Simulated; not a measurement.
Li27TeH26 and related structures: several calculations on one system

## 1. Relaxation

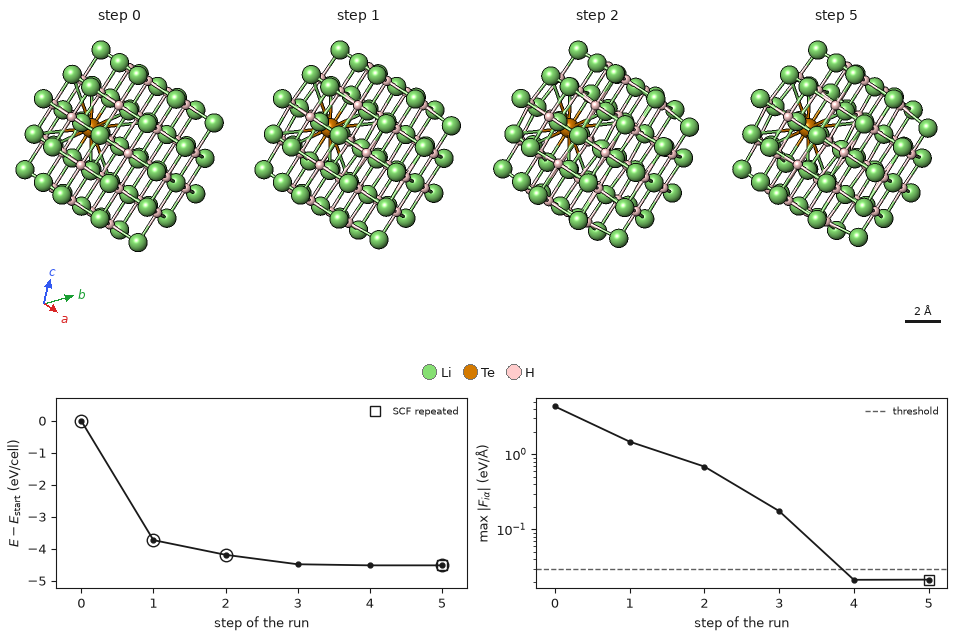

Frames of a relaxation of a defect cell of composition Li27TeH26 (cell charge −1), marked on the history of the run. The picture is a ball-and-stick view of the atoms within 5.8 Å of the atom that moves most (axes of the cell of the calculation (origin shifted)), seen slightly off an axis.

The calculation used DFT, PBE, plane-wave PAW, default files, scalar-relativistic. Settings: plane-wave cutoff 420 eV; k-point mesh 3 × 3 × 3; occupations fermi dirac; smearing width 0.01 eV; no spin polarisation; atoms relaxed in a fixed cell; force threshold 0.03 eV/Å; at most 40 steps.

Describe the path.

The largest moves, 0.36 Å, are those of Li atoms. By element the largest moves are Li 0.36 Å, H 0.17 Å. Te stays in place. The cell doesn't change. Some distances before and after: Li–Te 2.037 → 2.393 Å, H–Li 2.037 → 1.776 Å, H–Li 2.037 → 1.901 Å, H–Li 2.037 → 2.171 Å. Over 4 accepted moves (5 points after the start) the energy falls by 4.516 eV per cell of the calculation. Largest force component: 4.3 eV/Å at the start, 0.021 eV/Å at the end. 1 step only repeated the SCF at the same geometry. From step 0 to 1: Li atoms move most (0.20 Å), energy −3.726 eV per cell of the calculation. From step 1 to 2: Li and H atoms move most (0.09 Å), energy −0.459 eV per cell of the calculation. From step 2 to 5: Li and H atoms move most (0.07 Å), energy −0.330 eV per cell of the calculation.

```json
{"step": "0", "E − E(0), meV/atom": "0.00", "largest force component, eV/Å": "4.3315", "note": ""}
{"step": "1", "E − E(0), meV/atom": "-69.00", "largest force component, eV/Å": "1.4727", "note": ""}
{"step": "2", "E − E(0), meV/atom": "-77.51", "largest force component, eV/Å": "0.6864", "note": ""}
{"step": "3", "E − E(0), meV/atom": "-82.99", "largest force component, eV/Å": "0.1757", "note": ""}
{"step": "4", "E − E(0), meV/atom": "-83.62", "largest force component, eV/Å": "0.0213", "note": ""}
{"step": "5", "E − E(0), meV/atom": "-83.62", "largest force component, eV/Å": "0.0215", "note": "same geometry, SCF repeated"}
```

Limits of the set-up: the cell is charged, on a uniform background, and energies carry no finite-size correction.

## 2. Relaxation

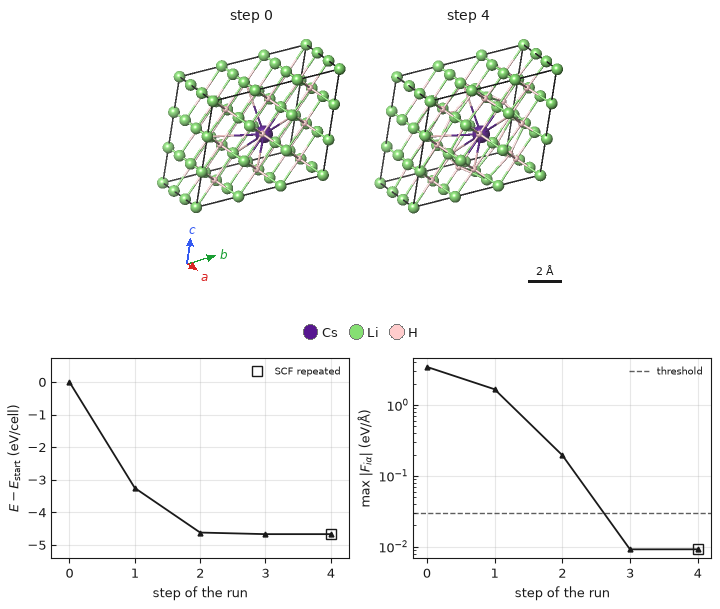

First and last geometry of a relaxation of a defect cell of composition CsLi$_{26}$H$_{27}$, with the history of the run. Style: ball-and-stick. Shown: the cell of the calculation (origin shifted), slightly off an axis.

Computed with an electronic-structure code, DFT, PBE, plane-wave PAW, default files, scalar-relativistic. Settings: plane-wave cutoff 420 eV; k-point mesh 3 × 3 × 3; occupations fermi dirac; smearing width 0.01 eV; no spin polarisation; atoms relaxed in a fixed cell; force threshold 0.03 eV/Å; at most 40 steps.

> Did the run converge, and what did it change?

It converged. The energy falls by 4.667 eV per cell of the calculation in 3 accepted moves (4 points after the start). The largest force component goes from 3.5 to 0.0092 eV/Å. 1 step only repeated the SCF at the same geometry. The largest moves, 0.43 Å, are those of H atoms. Largest moves by element: H 0.43 Å, Li 0.12 Å. Cs stays in place. The lattice vectors keep their values. Among the contacts that change: Cs–H 2.037 → 2.466 Å, H–Li 2.037 → 1.677 Å, Cs–Li 2.880 → 3.004 Å, H–Li 2.037 → 2.152 Å. Cost: 53 s on 1 thread of Intel(R) Xeon(R) 6975P-C (Granite Rapids) (shared host), peak memory 0.92 GiB.

## 3. Defect

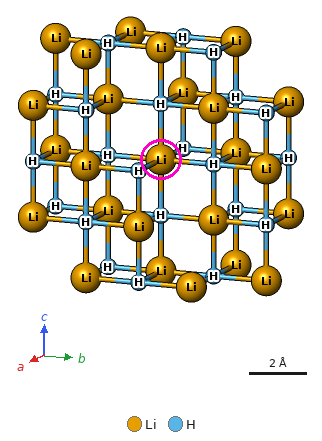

Perfect LiH. A ball-and-stick model of the atoms within 6.0 Å of one point, in a slice 4.2 Å thick across the line of sight, seen slightly off an axis.

Theory: DFT, PBE, plane-wave PAW, default files, scalar-relativistic. Set-up: plane-wave cutoff 420 eV; k-point mesh 3 × 3 × 3; occupations fermi dirac; smearing width 0.01 eV; no spin polarisation. The axes drawn are those of the host's conventional cell.

A lithium atom is replaced by caesium at the ringed place, in charge state 0. The supercell has 54 sites, and the atoms are relaxed at the host's cell.

### How do the neighbours respond?

In the host the Li atom has 6 H at 2.04 Å; the Cs atom ends with 6 H at 2.47 Å. Of the host's atoms, a hydrogen atom moves furthest from its site, by 0.43 Å. Relaxing the atoms from the host's sites lowers the energy by 4.67 eV.

The relaxed defect, seen from the same direction:

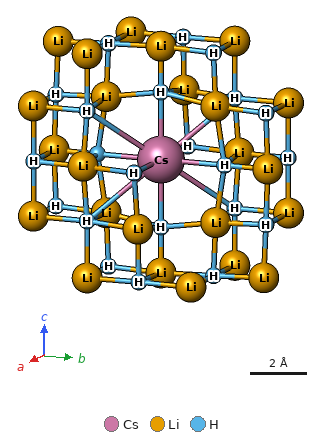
